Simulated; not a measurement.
```xyz
6
Lattice="3.5580 0.0000 0.0000 0.0000 3.5580 0.0000 0.0000 0.0000 5.1719" Properties=species:S:1:pos:R:3 pbc="T T T"
Hf    1.7790    1.7790    2.5859
Hf    0.0000    0.0000    0.0000
O     0.0000    1.7790    3.6059
O     1.7790    0.0000    4.1519
O     1.7790    0.0000    1.5660
O     0.0000    1.7790    1.0199
```

Space group P4₂/nmc; a cell that goes back to a database of computed crystals (as listed there, or changed since), not necessarily the ambient phase; computed pressure about 10 GPa in this cell.

All numbers below come from an electronic-structure code, DFT, PBE, plane-wave PAW, default files, scalar-relativistic, frozen cores.

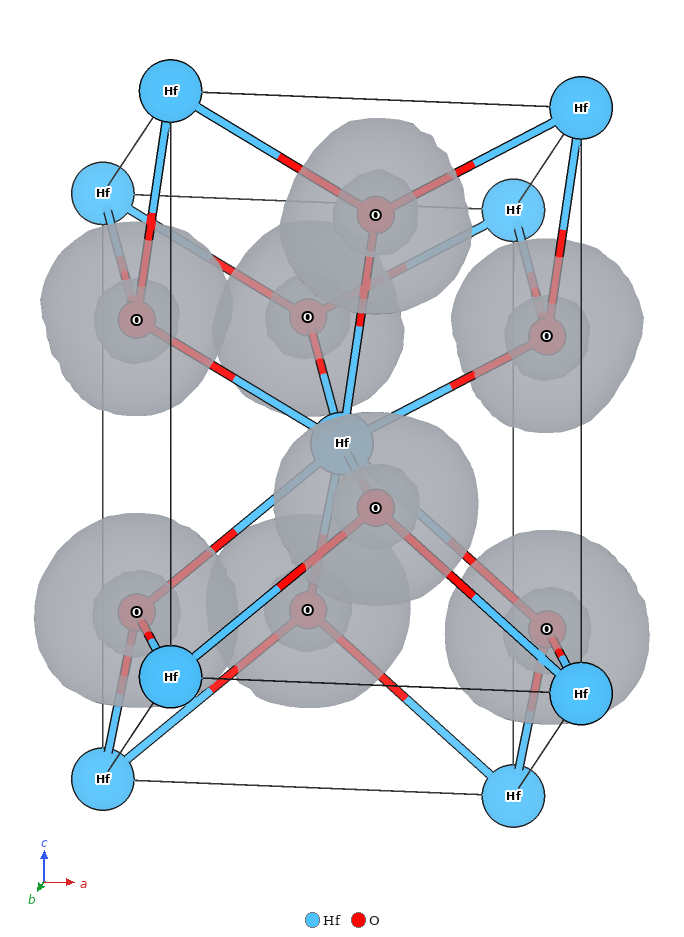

HfO2. Isosurface of the electron localisation function at 0.7 (grey), seen at an oblique angle. Core shells and regions of very low density are left out. Sticks mark near contacts.

**Identify the bonds, lone pairs and shells in this picture.**

The ELF exceeds this value in four regions wrapped around O (the valence shell of each), counted in one cell of 6 atoms. Any copies at cell faces, edges or corners count once. Profiles from the grid: Hf–O (2.05 Å): the ELF peaks at about 0.85 in the valence shell of O, 0.6 Å from its nucleus, and drops to about 0.20 between the two atoms (no localised pair shows between them). Hf–O (2.37 Å): the ELF peaks at about 0.85 in the valence shell of O, 0.6 Å from its nucleus, and drops to about 0.10 between the two atoms; no localised pair shows between them.

**Does the calculation give a band gap?**

It is gapped, with a Kohn–Sham gap of 4.8 eV on the k-point mesh (the band edges may lie off the mesh, which would make the gap smaller).

Timing: the run behind this (6 atoms in its input) took 2.4 s on one thread of AMD EPYC 9R14 (Zen 4), with a peak memory of 0.41 GiB. Launch command: `dft run input.yaml --threads 1 --pin off --max-ram 3072MiB --backend cpu --events-out ev --progress --plain --runs-dir out`. The host was shared, so the time is rough. The program was a development build.
